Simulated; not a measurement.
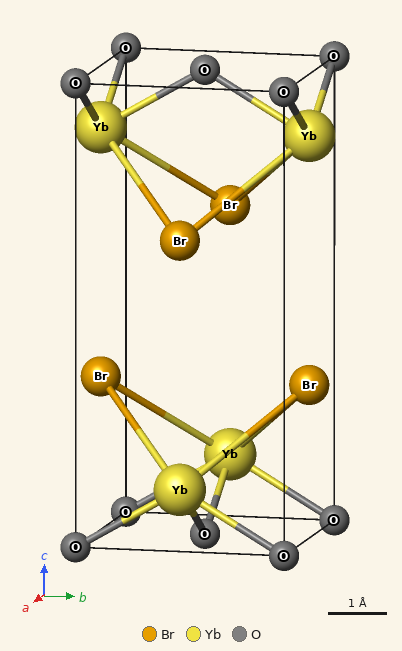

Ball-and-stick drawing of the structure, looking slightly off an axis. Atoms at the boundary of the simulation cell (the box) are drawn once for each face, edge or corner they touch.

```
CELL_PARAMETERS angstrom
3.75988 0.00000 0.00000
0.00000 3.75988 0.00000
0.00000 0.00000 8.25450
ATOMIC_POSITIONS crystal
Br 0.00000 0.50000 0.67000
Br 0.50000 0.00000 0.33000
Yb 0.00000 0.50000 0.13300
Yb 0.50000 0.00000 0.86700
O 0.00000 0.00000 0.00000
O 0.50000 0.50000 0.00000
```

Computational set-up: DFT, PAW plane waves, r2SCAN, plane-wave cutoff 500 eV, 5×5×2 k-mesh, Fermi-Dirac smearing of 0.1 eV, collinear spins.

### What moments result, and how are they ordered?

In the lowest state found: ferromagnetic (within this cell). Site moments: 2 Yb +0.9 μB. The net spin moment of the whole cell is 2.0 μB.

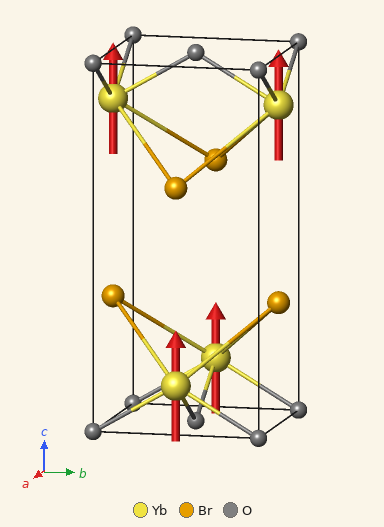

Arrows are the site magnetic moments above 0.25 μB (those induced on non-metal atoms are left out); longer means larger, and red and blue are up and down (without spin-orbit coupling the axis itself is arbitrary).

The picture shows a structure as deposited in the Crystallography Open Database, scaled to 98.0 % of the listed volume; the geometry isn't optimised. It went into a calculation with the program.

The run behind this (6 atoms in its input) took 78 s on one thread (processor not recorded). The program was a development build.
